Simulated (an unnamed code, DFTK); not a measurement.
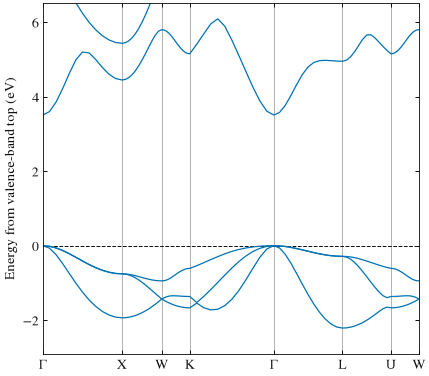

Band structure. Energies are counted from the top of the valence band. The path runs straight from each named point to the next.

Which system does the plot belong to?
A. CsCl-type RuSi, space group Pm-3m (No. 221), 2 atoms in the cell (cubic a = 2.916 Å); LDA
B. Ni₃Cu, space group Cmmm (No. 65), 4 atoms in the primitive cell (a = 2.43 Å, b = 2.43 Å, c = 7.93 Å, α = 90.00°, β = 90.00°, γ = 109.85°); PBEsol
C. rocksalt NaI, space group Fm-3m, 2 atoms in the primitive cell (cubic a = 6.473 Å); PBEsol

Answer. C. The material is gapped. The gap along this path is 3.51 eV and direct: both edges lie at Γ. Three bands meet at the valence-band top at Γ: it is triply degenerate (spin aside). The top valence band spans 0.9 eV and the lowest conduction band 2.6 eV. A face-centred cubic lattice: the path Γ–X–W–K–Γ–L–U–W runs through the special points of its Brillouin zone.

Method: PBEsol, all-electron LAPW, no spin polarisation, no spin-orbit coupling, 7×7×7 k mesh, Fermi-Dirac smearing of 0.05 eV (unnamed code).

Spin-orbit coupling is left out, which matters for I. LDA, GGA and most meta-GGA functionals understate gaps.

Wall times: PBEsol band structure in the unnamed code (2 runs, 2 to 4 atoms), 7.8 s to 2 min each on 1 to 4 threads. They ran on various Arm Neoverse and Intel Xeon processors. The hosts were shared, so the times are rough. The unnamed code was a development build.
